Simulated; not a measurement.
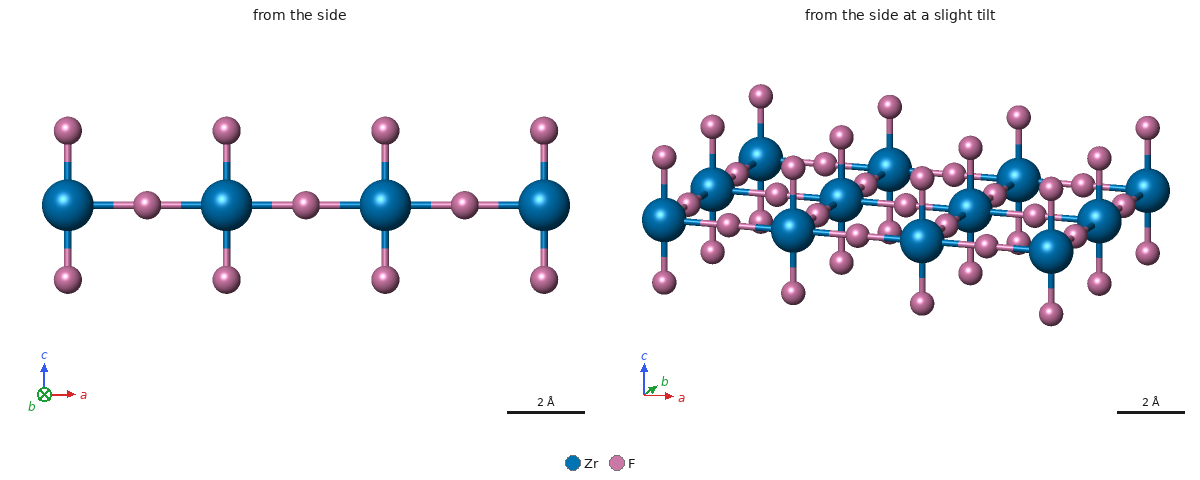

A ball-and-stick picture of a periodic sheet, seen from the side and from the side at a slight tilt. The surface normal points up in side views; the vacuum is left out. 3×2 cells are drawn in the plane, with atoms at the edges repeated.

The cell holds 1 Zr, 4 F.

### What do the upper and lower surfaces expose?

The top face ends in F, the bottom face in F. The two faces are alike.

### How far apart are the outermost atoms along the normal?

About 3.9 Å from the lowest to the highest atom.

### What is the order of the atomic planes, starting from the top?

Three planes: F / ZrF2 / F.

### How do the atoms link up?

The Zr atoms are each bonded to six F in a distorted octahedral arrangement at about 1.9 to 2.2 Å. F takes three kinds of site: 2q with one Zr at about 1.9 Å; 1d with two Zr in a linear arrangement at about 2.1 Å; 1g with two Zr in a linear arrangement at about 2.2 Å. The contacts within bonding distance build ZrF4 layers parallel to the surface.

It goes back to a structure listed in the Materials Project. The cell was then strained or its atoms displaced on purpose. An electronic-structure calculation with the program was run on it.

At this level of theory the run's own cell isn't at rest (forces up to 1.3 eV/Å), so its distances can differ from those at equilibrium, the more so the softer the solid.

Run time: the LDA single point behind this (5 atoms in its input) needed 22 s of wall time on one thread (processor not recorded). Command: `dft run input.yaml --threads 1 --pin off --max-ram 1228MiB --backend cpu --events-out ev --progress --plain --runs-dir out`. The program was a development build.
